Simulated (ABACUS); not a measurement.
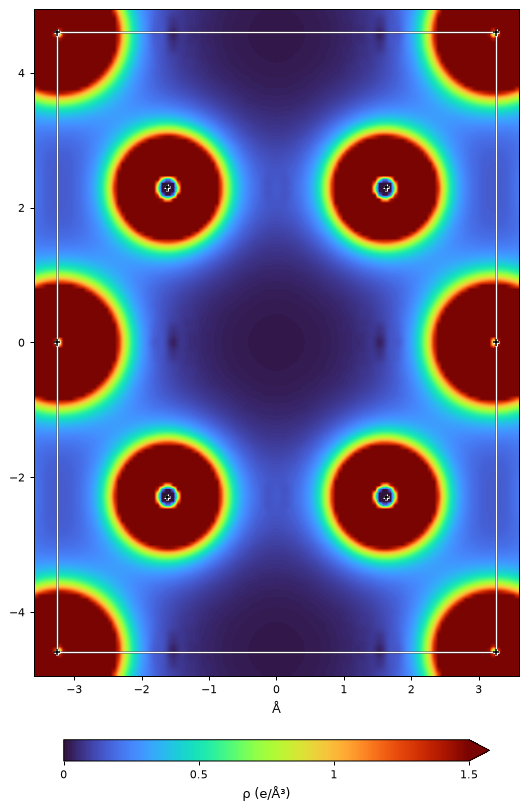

The valence charge density (pseudo) on a plane through atoms (crosses mark nuclei in the plane).

The calculation used ABACUS, Kohn-Sham DFT of a periodic cell, PBEsol, PseudoDojo NC SR 0.4.1 PBEsol standard.

Candidates:
A. CdCl$_{2}$, a = 3.85 Å, b = 3.85 Å, c = 17.46 Å, α = 90.00°, β = 90.00°, γ = 120.00°. Space group R-3m; not relaxed (largest force 0.3 eV/Å).
B. AlCo, a = 2.82 Å, b = 2.82 Å, c = 2.82 Å, α = 90.00°, β = 90.00°, γ = 90.00°. Space group Pm-3m; a structure from a database of computed crystals, not necessarily the ambient phase; spin-polarised, but the moments vanished.
C. In$_{2}$Au, a = 6.50 Å, b = 6.50 Å, c = 6.50 Å, α = 90.00°, β = 90.00°, γ = 90.00°. Space group Fm-3m.

**Which system is this?**

Candidate C: In$_{2}$Au on the (101) plane of the conventional cell, which holds Au and In. In–Au (2.82 Å): ρ is about 0.31 e/Å³ halfway.

Run times: 3 timed runs behind this (PBEsol single point; inputs of 2 to 3 atoms) took 10 s to 2.2 min of wall time each, on 4 MPI ranks of Intel Xeon 6975P-C (Granite Rapids) or Intel Xeon Platinum 8375C (Ice Lake). The hosts were shared with other jobs, which can slow a run.
